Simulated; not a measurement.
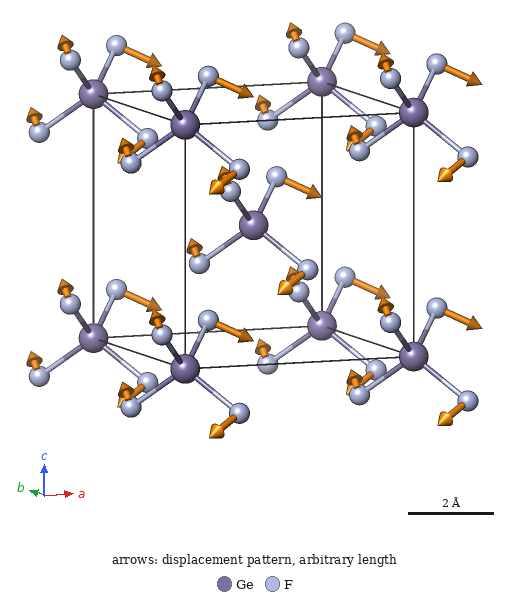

The lowest optical mode of crystalline GeF4, space group I-43m (No. 217), at the zone centre. The orange arrows are the displacements of the atoms (eigenvector over the root of the mass), of arbitrary overall length and sign. A ball-and-stick model of the conventional cell (2 times the calculation's cell), seen slightly off an axis. Lengths and directions refer to the drawn axes.

Method: DFT PBE, scalar-relativistic, plane waves, PAW.

Input file:
```yaml
crystal:
  lattice:
    - [-2.9229767431, 2.9229767431, 2.9229767431]
    - [2.9229767431, -2.9229767431, 2.9229767431]
    - [2.9229767431, 2.9229767431, -2.9229767431]
  atoms:
    - { symbol: Ge, position: [0.0, 0.0, 0.0] }
    - { symbol: F, position: [0.3385222459, 0.3385222459, 0.3385222459] }
    - { symbol: F, position: [0.6614777541, 0.0, 0.0] }
    - { symbol: F, position: [0.0, 0.0, 0.6614777541] }
    - { symbol: F, position: [0.0, 0.6614777541, 0.0] }
basis:
  ecutwfc: 420
kpoints:
  mp_grid: { grid: [6, 6, 6] }
hamiltonian:
  xc: pbe
scf:
  occupations: { method: fixed }
output:
  eigenvalues: true
phonons:
  method: dfpt
  dielectric: true
  rigid_motions: translations
  eigenvectors: true
  qmesh: [2, 2, 2]
  temperatures: { t_max: 1000, t_step: 100 }
  qpath:
    path:
      - [[0.0, 0.0, 0.0], [0.5, -0.5, 0.5], [0.0, 0.0, 0.5], [0.0, 0.0, 0.0], [0.25, 0.25, 0.25], [0.5, -0.5, 0.5]]
      - [[0.25, 0.25, 0.25], [0.0, 0.0, 0.5]]
    npoints: 8
```

Launched with:
```bash
dft run input.yaml --threads 1 --pin off --max-ram 2560MiB --backend cpu --events-out ev --progress --plain --runs-dir out
```

Frequencies are those without the non-analytic (LO–TO) term.

Is the structure stable against all modes at this point?

Answer. Yes: this softest mode has a real frequency, and so have all others here. That speaks for this wave vector alone: the rest of the zone isn't judged here. This is the T₁ mode (triply degenerate; one member of the set is drawn) at 70 cm⁻¹, the lowest optical level, silent by symmetry (neither infrared- nor Raman-active). The Ge atoms stay at rest; atoms of one kind move against one another, with no net shift of their sublattice; the F–Ge bond lengths don't change to first order, so for these it is a bending, tilting or sliding motion.

The PBE phonon run behind this needed 4.5 min (wall time) on one thread of Arm Neoverse V2, with a peak memory of 0.93 GiB. The host was shared, and the program was a development build.
